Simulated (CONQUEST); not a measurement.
**A series of single points on Cu2Se**

System: Cu2Se (Fm-3m, 6 atoms in the cell).
Method: Kohn-Sham DFT of a periodic cell, PBE, PseudoDojo NC PBE, no spin polarisation (CONQUEST 1.3).

The 7 runs differ only in the geometry, by an even scaling of the cell at fixed fractional positions. The structure derives from a Materials Project entry.

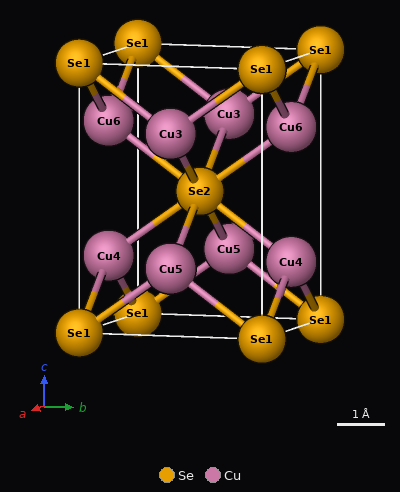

Figure 1. The structure of run 4 (ball-and-stick view of the cell of the calculation, seen slightly off an axis; atoms are numbered from 1 in the order of the input).

## Input of run 4
```
IO.Title Cu2Se
IO.Coordinates coords.dat
IO.FractionalAtomicCoords T
IO.Iprint 2
IO.Iprint_init 1
General.NumberOfSpecies 2
General.PseudopotentialType hamann
AtomMove.TypeOfRun static
AtomMove.FullStress T
Grid.PointsAlongX 48
Grid.PointsAlongY 48
Grid.PointsAlongZ 64
DM.SolutionMethod diagon
Diag.MPMesh T
Diag.GammaCentred T
Diag.MPMeshX 7
Diag.MPMeshY 7
Diag.MPMeshZ 5
Diag.kT 0.00183747
minE.SCTolerance 1e-6
SC.MaxIters 100
IO.AtomChargeOutput T
%block ChemicalSpeciesLabel
1 78.960 Se
2 63.550 Cu
%endblock
```

Command:
```bash
OMP_NUM_THREADS=1 Conquest
```

Lattice vectors (Å) and fractional positions of run 4:
```
   4.102646    0.000000    0.000000
   0.000000    4.102646    0.000000
   0.000000    0.000000    5.802018
Se  0.000000  0.000000  0.000000
Se  0.500000  0.500000  0.500000
Cu  0.000000  0.500000  0.750000
Cu  0.500000  0.000000  0.250000
Cu  0.000000  0.500000  0.250000
Cu  0.500000  0.000000  0.750000
```

Run 6 has the same physical settings and fractional positions; its lattice vectors (Å) are:
```
   4.156635    0.000000    0.000000
   0.000000    4.156635    0.000000
   0.000000    0.000000    5.878369
```

## Results, with one run withheld

| run | volume per atom (Å³) | free energy per atom, from the lowest run given (meV) | pressure (GPa) |
| --- | --- | --- | --- |
| 1 | 15.300 | 50.10 | 10.33 |
| 2 | 15.625 | 31.40 | 8.09 |
| 3 | 15.951 | 17.19 | 6.00 |
| 4 | 16.276 | 7.06 | 3.76 |
| 5 | 16.602 | 1.70 | 1.80 |
| 6 | 16.927 | ? | ? |
| 7 | 17.253 | 0.00 | −0.92 |

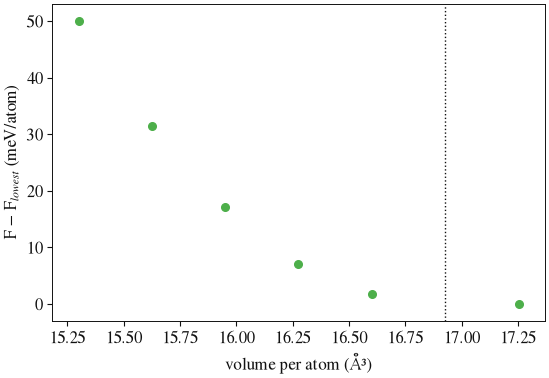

Figure 2. Free energy per atom of the runs given; the dotted line marks run 6.

Estimate the energy of run 6 from the others.

A cubic polynomial in V^(−2/3) (the Birch–Murnaghan form), fitted to the 6 runs given, misses them by at most 0.30 meV per atom. With x = V^(−2/3) − 0.15653 Å⁻², it reads F = 10.744 + 4444.7 x + 4.2419e+05 x² + 1.6613e+05 x³ (meV per atom). At run 6 it gives −0.85 meV per atom, and the run itself gives −0.49. The slope of the fit gives a pressure −dF/dV of 0.33 GPa there, and the run prints 0.36 GPa. The fit has its minimum at 16.996 Å³ per atom, where V d²F/dV² gives 80.8 GPa: the bulk modulus at this level, since symmetry fixes the shape and the positions.

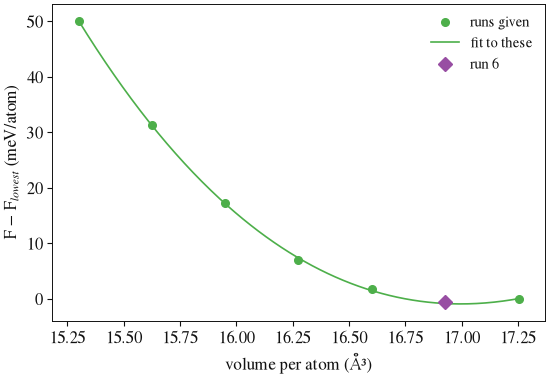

Figure 3. The fit and the withheld run.

## Some lines of the output (run 6)
```
[...]
          DFT Total Energy                 :     -1000.834551005886169 Ha
          Free Energy (E-TS)               :     -1000.837034403125244 Ha
          DFT Total Energy                 :     -1000.836904733193364 Ha
          Free Energy (E-TS)               :     -1000.837020316777057 Ha
          DFT Total Energy                 :     -1000.836907694620095 Ha
          Free Energy (E-TS)               :     -1000.837005720104912 Ha
          DFT Total Energy                 :     -1000.836941119502853 Ha
          Free Energy (E-TS)               :     -1000.837004258709953 Ha
          DFT Total Energy                 :     -1000.836943560128816 Ha
          Free Energy (E-TS)               :     -1000.837004491347670 Ha
          DFT Total Energy                 :     -1000.836944086701578 Ha
      | Free Energy as E-TS      =     -1000.837004491347670 Ha
      |* DFT total energy        =     -1000.836944086701578 Ha
    force: Average pressure:      0.36271192 GPa
```

Notes: With a small basis of atomic orbitals these values can differ much from converged plane-wave results.

Time and hardware: 7 timed runs behind this (PBE equation of state) took 2.1 to 2.7 min of wall time each (median 2.5 min), on one thread of Intel Xeon Platinum 8488C (Sapphire Rapids). The hosts were shared with other jobs.
